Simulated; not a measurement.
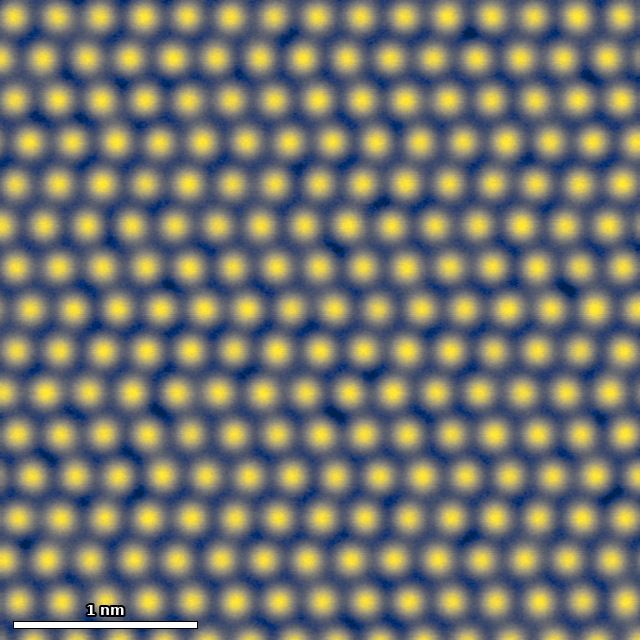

An image along [100] of one of the structures below (computed or model cells, partly hypothetical, each in its standard cell). Simulated as the projected potential of neutral atoms (B = 0.8 Å²) blurred by a 1.15 Å probe, the thin-sample limit of integrated differential phase contrast. The display is stretched by a gamma of 0.65; percentages refer to the linear signal. Shot noise, a slight drift and the speckle of an amorphous layer were added.

A. Pt
Space group P6/mmm (No. 191). a = 4.536 Å, b = 4.536 Å, c = 2.699 Å, α = 90.00°, β = 90.00°, γ = 120.00°
```tsv
atom	site	symmetry	x	y	z
Pt	1a	6/mmm	0.0000	0.0000	0.0000
Pt	2d	-6m2	0.3333	0.6667	0.5000
```

B. Pt
Space group P6_3/mmc (No. 194). a = 2.738 Å, b = 2.738 Å, c = 9.132 Å, α = 90.00°, β = 90.00°, γ = 120.00°
```
atom  site  symmetry       x       y       z
  Pt    2a      -3m.  0.0000  0.0000  0.0000
  Pt    2c      -6m2  0.3333  0.6667  0.2500
```

C. Pt
Space group Fm-3m (No. 225). a = 3.970 Å, b = 3.970 Å, c = 3.970 Å, α = 90.00°, β = 90.00°, γ = 90.00°
| atom | site | symmetry | x | y | z |
| --- | --- | --- | --- | --- | --- |
| Pt | 4a | m-3m | 0.0000 | 0.0000 | 0.0000 |

D. Al
Space group Fd-3m:1 (No. 227). a = 6.097 Å, b = 6.097 Å, c = 6.097 Å, α = 90.00°, β = 90.00°, γ = 90.00°
| atom | site | symmetry | x | y | z |
| --- | --- | --- | --- | --- | --- |
| Al | 8b | -43m | 0.2500 | 0.2500 | 0.7500 |

Q: Which structure was imaged?

B, Pt. Along [100] the projected cells are A 2.70 × 3.93 Å, 90°; B 2.37 × 9.13 Å, 90°; C 1.98 × 1.98 Å, 90°; D 2.16 × 2.16 Å, 90°. The image repeats as B does.

Structure B: coordinates from a relaxation with DFT, LDA (PW92), plane waves (420 eV) with PAW, scalar-relativistic; the starting structure was generated, so it need not be a known form of this composition.

Timing: 4 timed runs behind this took 1.4 to 57 s of wall time each, on 2 to 4 threads of Arm Neoverse V1 (where recorded). Launch command of the longest: `dft run input.yaml --threads 2 --pin off --max-ram 6144MiB --backend cpu --events-out ev --progress --plain --runs-dir out`. Some hosts were shared with other jobs. The program was a development build.
